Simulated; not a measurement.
Run report: Si$_{3}$C$_{3}$N, geometry relaxation (part 1 of 3)

The run: geometry relaxation of Si$_{3}$C$_{3}$N (slab, 7 atoms in the cell). Method and program: DFT PBE, scalar-relativistic, plane waves, PAW, PAW set soft_1, spin-polarised.

The structure derives from an entry of the Crystallography Open Database. The input holds or restrains some coordinates. Forces given for the steps count only the free coordinates. Figures and captions count atoms from 1; the log counts them from 0 in places.

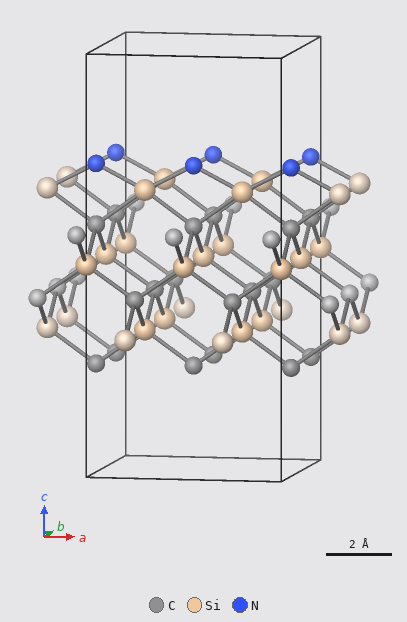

Fig. 1: The input geometry (ball-and-stick view of the 2 × 2 repeat of the cell, with the vacuum cut short, seen slightly off an axis; neighbours outside the cell are drawn fainter). An atom can appear more than once, as a periodic image.

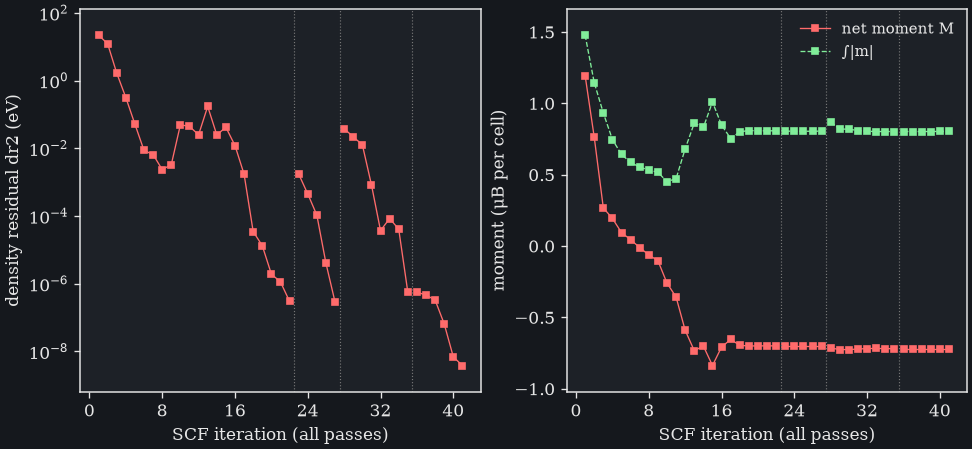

Fig. 2: Convergence of the self-consistent field: density residual dr2 and magnetic moment against the SCF iteration. The dotted lines part the SCF passes of the relaxation: geometry steps, rejected trials and re-solves on a re-selected basis. The passes take 22, 5, 8 and 6 iterations. The net moment goes from 1.2 to −0.7 μB per cell.

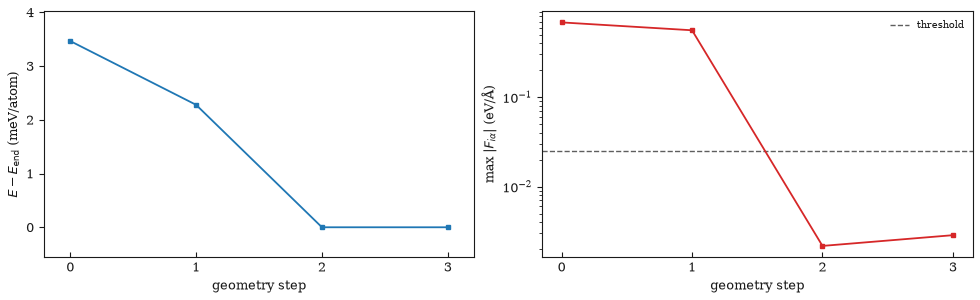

Fig. 3: Progress of the restrained relaxation, step by step (the first geometry is step 0 here and step 1 in the log).

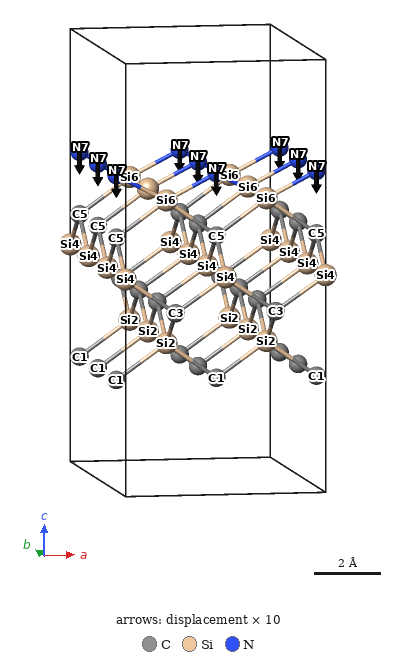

Fig. 4: The starting structure with the displacements as black arrows, magnified 10 times (ball-and-stick view of the 2 × 3 repeat of the cell, with the vacuum cut short, seen slightly off an axis). The largest move is that of N7, 0.070 Å. C and Si stay in place. The cell stays as it was. Distances before and after: Si6–N7 1.741 → 1.710 Å. Among the angles that change: N7–Si6–N7 125.6° → 129.7°, Si6–N7–Si6 125.6° → 129.7°, C5–Si6–N7 171.6° → 169.5°. Over 3 geometry steps the energy falls by 3.5 meV per atom. The largest force component goes from 0.68 to 0.0029 eV/Å. (Atoms are counted from 1 in the order of the input.)

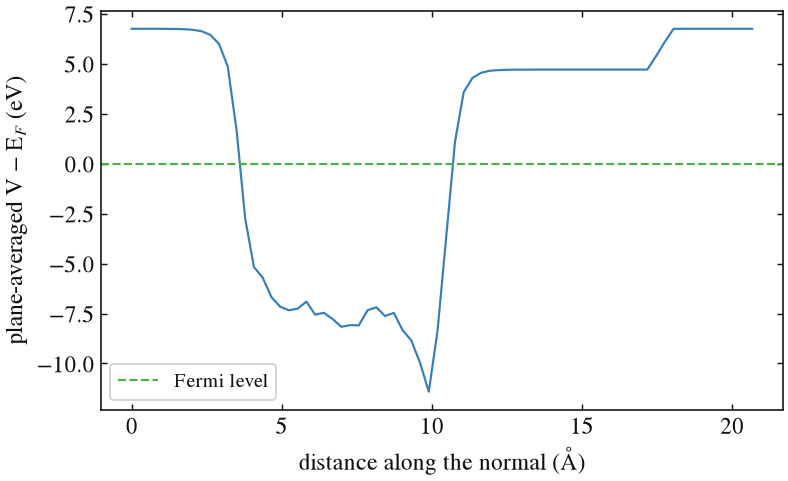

Fig. 5: Plane average of the electrostatic potential energy of an electron across the cell, from the Fermi level. The vacuum level lies 4.70 eV above the Fermi level on the upper side and 6.74 eV on the lower.

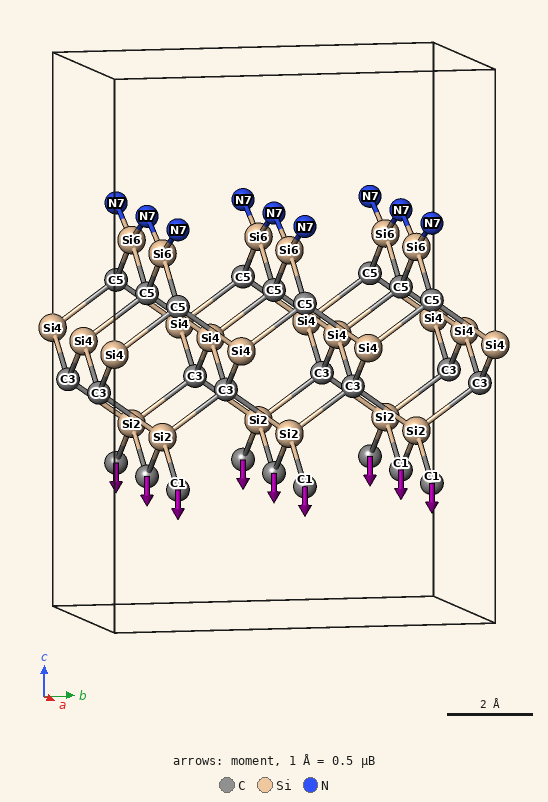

Fig. 6: Magnetic moments of the sites as pink arrows (ball-and-stick view of the 2 × 3 repeat of the cell, with the vacuum cut short, seen slightly off an axis; atoms are numbered from 1 in the order of the input); small moments hardly show. The run is collinear, so the axis drawn is arbitrary. Site moments: C1 (−0.37 μB). They are counted near the atoms and needn't add up to the moment of the cell.

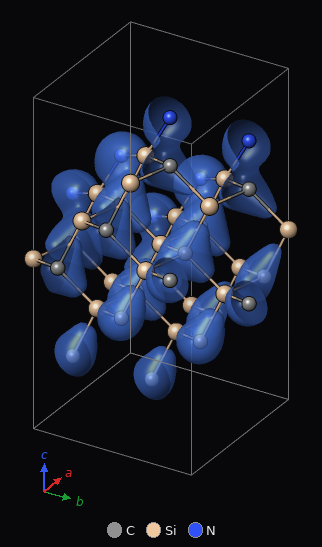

Fig. 7: Isosurface of the valence electron density at 0.6 e/Å³ (blue), seen at an oblique angle. Sticks mark near contacts. At this value the density breaks into separate islands; it holds about 50 % of the electrons treated as valence. On the grid the lowest density along these lines, outside the cores, is 0.82 e/Å³ (Si–N, 1.71 Å) and 0.7 e/Å³ (Si–C, 1.88 Å). The fields are those of the smooth PAW valence density.

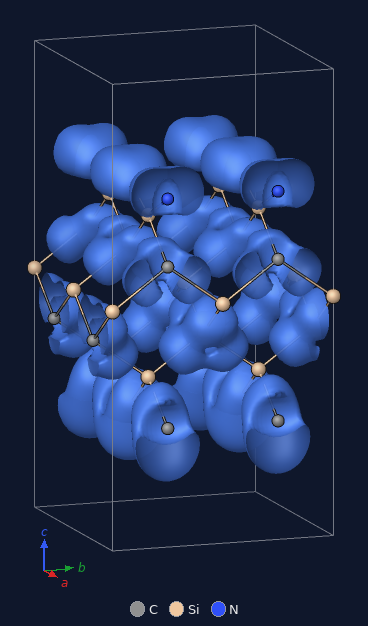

Fig. 8: Isosurface of the electron localisation function at 0.7 (blue), seen slightly off an axis. Only the valence region is drawn (cores and ρ < 0.01 e/Å³ removed). Sticks mark near contacts. Si–C (1.88 Å): the ELF peaks at about 0.95 between the atoms, which marks localised, shared-pair bonding.

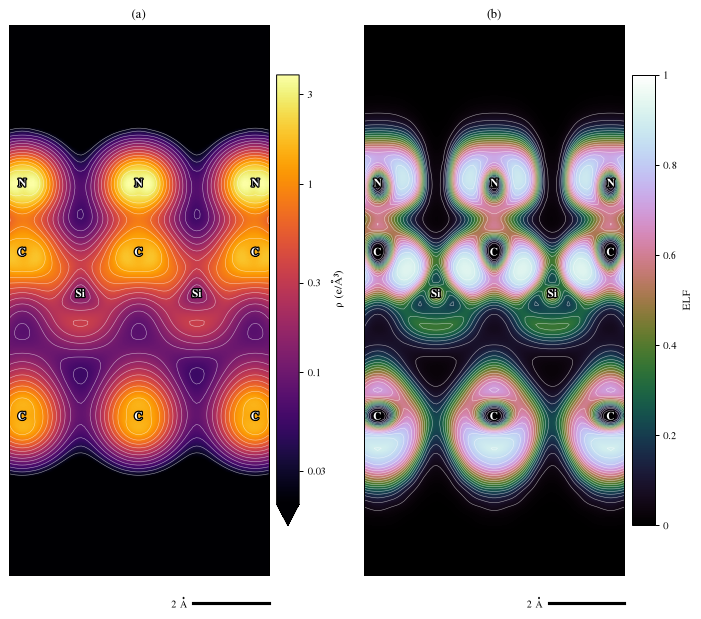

Fig. 9: (a) valence charge density (pseudo); (b) electron localisation function on the (100) plane of the calculation cell, a cut from vacuum to vacuum. The density dies away to nearly zero in the vacuum.

These pictures come from the run below.

Input
```yaml
crystal:
  lattice:
    - [3.0967390168, 0.0, 0.0]
    - [0.0, 3.0967390168, 0.0]
    - [0.0, 0.0, 20.9699134593]
  atoms:
    - { symbol: C, position: [0.0, 0.5, 0.1907494758] }
    - { symbol: Si, position: [0.5, 0.5, 0.2429605916] }
    - { symbol: C, position: [0.5, 0.0, 0.2951717073] }
    - { symbol: Si, position: [0.0, 0.0, 0.34619224] }
    - { symbol: C, position: [0.0, 0.5, 0.3986724502] }
    - { symbol: Si, position: [0.5, 0.5, 0.4515952571] }
    - { symbol: "N", position: [1.0, 0.5, 0.489571987], spin: 3.0 }
basis:
  ecutwfc: 420
kpoints:
  mp_grid: { grid: [9, 9, 1] }
hamiltonian:
  xc: pbe
  pseudopotentials: { kind: paw, paw: { folder: soft_1 } }
scf:
  occupations: { method: gaussian, width: 0.05 }
output:
  forces: true
  eigenvalues: true
  populations: true
  write_density: true
  write_potential: true
  elf: true
  volumetric_format: npy
magnetization:
  spin_polarized: true
relax:
  adjacent_minimum: "off"
  f_tol: 0.025
  max_steps: 16
  constraints: [{ sites: [0, 1, 2, 3, 4, 5] }, { sites: [6], fix: xy }]
efield:
  axis: 3
  dipole_correction: true
  ramp_width: 0.04
```

Launch command:
```bash
dft run input.yaml --threads 1 --pin off --max-ram 3072MiB --backend cpu --events-out ev --progress --plain --runs-dir out
```

What the program printed
```
Engine: dft, x86_64-unknown-linux-gnu
Pseudopotentials: kind: paw
Pseudopotential: C, paw, valence charge 4, recommended cutoff 420 eV (normal), [file]
Pseudopotential: Si, paw, valence charge 4, recommended cutoff 420 eV (normal), [file]
Pseudopotential: N, paw, valence charge 5, recommended cutoff 420 eV (normal), [file]
Functional definition: PBE
  parameter kappa = 0.804
  parameter beta = 0.06672455060314922
  exchange = pbe_x(kappa = kappa, mu = beta*pi^2/3)
  correlation = pbe_c(beta = beta)
Crystal: 7 atoms, lattice volume = 201.097 Å³
Basis set: ecut = 420 eV, 3975 PW (Γ), exchange–correlation on 48×48×288 points (8 copies of the dense FFT grid, shifted against one another)
Bands: 23, of which v1, the nominal top of the filled ones, is band 15 counted from 1 (14 counted from 0)
Symmetry: 4 space group operations
k-points: 25 of 81
Non-local potential: C, projectors of the file, l = 0: 2, l = 1: 2, l = 2: 1
Non-local potential: Si, projectors of the file, l = 0: 2, l = 1: 2, l = 2: 1
Non-local potential: N, projectors of the file, l = 0: 2, l = 1: 2, l = 2: 1
PAW form: soft (Blöchl's): semilocal exchange-correlation on the pseudo side does not see the compensation charge
PAW one-centre angular grid: C, 110 points (default); XC on 64 Gauss nodes
PAW one-centre angular grid: Si, 110 points (default); XC on 64 Gauss nodes
PAW one-centre angular grid: N, 110 points (default); XC on 64 Gauss nodes
Initial density: superposition of atomic densities (neutral atoms: chi_scale 0, normalization atom)
Starting moments: Σ|m| = 3 μB on 1 of 7 sites
Initial wavefunctions: pseudopotential atomic-orbital guess
Functional: x = pbe(κ = 0.804, μ = 0.2195149727645171), c = pbe(β = 0.06672455060314922)
```

Run time: the PBE relaxation behind this (7 atoms in its input) took 2 min of wall time on one thread of Intel Xeon Platinum 8488C (Sapphire Rapids), with a peak memory of 0.58 GiB. The host was shared with other jobs. The program was a development build.
